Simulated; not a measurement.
System: Li$_{3}$Pb.

```
Li Pb
1.0
     6.83310    0.00000    0.00000
     0.00000    6.83310    0.00000
     0.00000    0.00000    6.83310
Li Pb
12 4
Cartesian
  3.4165 0.0000 0.0000
  0.0000 3.4165 0.0000
  0.0000 0.0000 3.4165
  3.4165 3.4165 3.4165
  1.7083 1.7083 1.7083
  5.1248 5.1248 1.7083
  5.1248 1.7083 5.1248
  1.7083 5.1248 5.1248
  5.1248 1.7083 1.7083
  1.7083 5.1248 1.7083
  1.7083 1.7083 5.1248
  5.1248 5.1248 5.1248
  0.0000 0.0000 0.0000
  3.4165 3.4165 0.0000
  3.4165 0.0000 3.4165
  0.0000 3.4165 3.4165
```

Space group Fm-3m; changed on purpose from its base cell (volume × 1.06); computed without spin polarisation.

These are results of DFT PBE, scalar-relativistic, plane waves, PAW, not measurements.

What will maps of the valence pseudo-density and electron localisation function show?

Answer. Li–Li (2.96 Å): the density is about 0.05 e/Å³ at the midpoint; the ELF is about 0.25 at the midpoint: no shared electron pair shows on this line.
Li–Pb (2.96 Å): the density is about 0.17 e/Å³ at the midpoint; the ELF is about 0.50 at the midpoint.

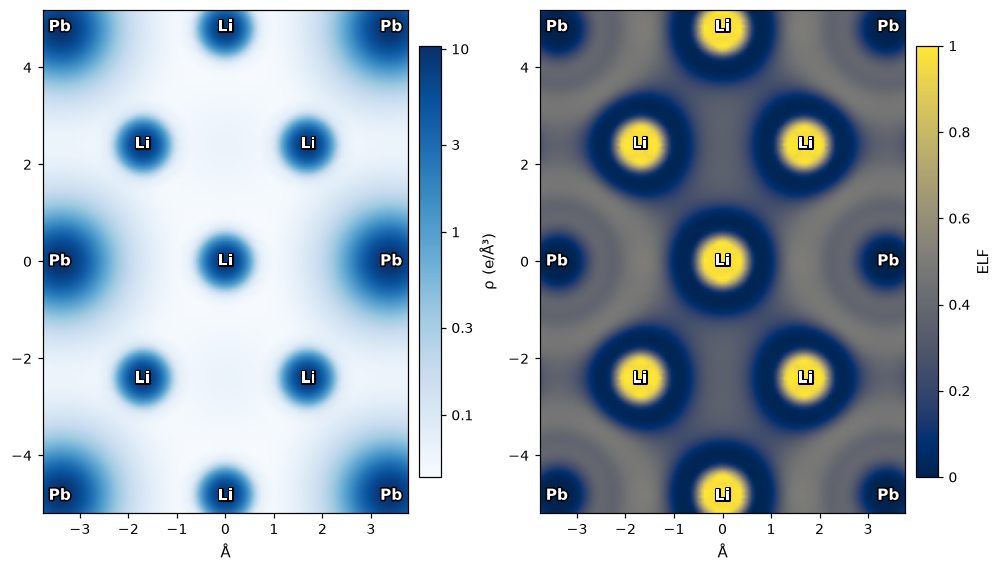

Computed valence pseudo-density and electron localisation function on the (110) plane of the conventional cell, in this order. 

Core electrons are frozen (PAW), and the valence fields are smoothed inside the atomic spheres.

The PBE single point behind this (4 atoms in its input) took 7.1 s (wall time) on one thread of Arm Neoverse V1. Command: `dft run input.yaml --threads 1 --pin off --max-ram 2560MiB --backend cpu --events-out ev --progress --plain --runs-dir out`. The host was shared with other jobs. The program was a development build.
